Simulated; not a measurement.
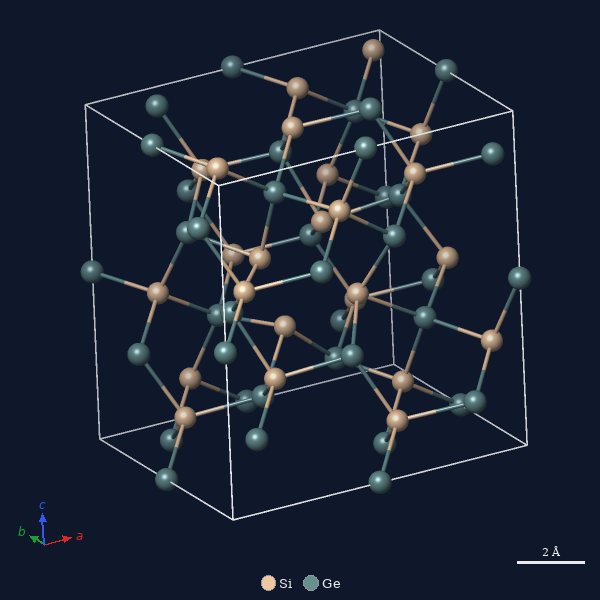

Ball-and-stick drawing of the structure, looking slightly off an axis. The box is the supercell; atoms on or close to its faces, edges and corners are drawn wherever they repeat. The host is SiGe, in a cell of 48 sites, and the cell is neutral.

> What kind of defect was put in?

A germanium vacancy. Around the empty site lie four Si at about 1.9 to 2.1 Å.

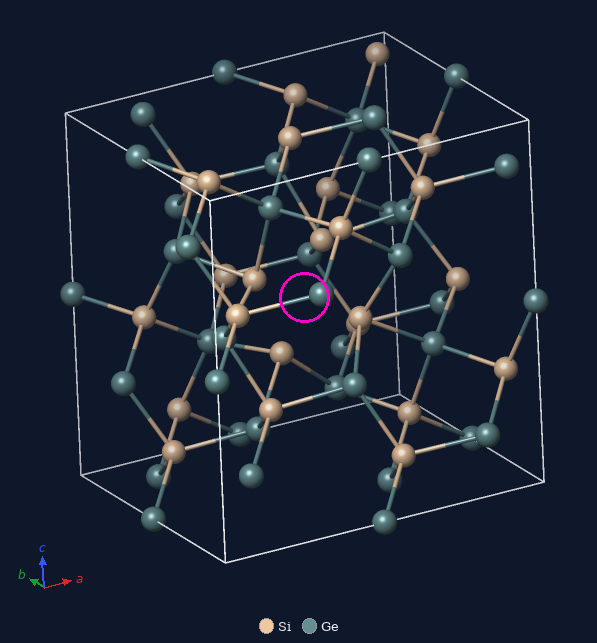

The same cell with a ring at the defect's site.

The atoms were relaxed in the host's cell with the program, DFT PBE, scalar-relativistic, plane waves, PAW.

Cost: the PBE relaxation behind this (47 atoms in its input) took 3 min of wall time on 4 threads of Arm Neoverse V2, with a peak memory of 2.6 GiB. The machine was shared, so the time is rough. The program was a development build.
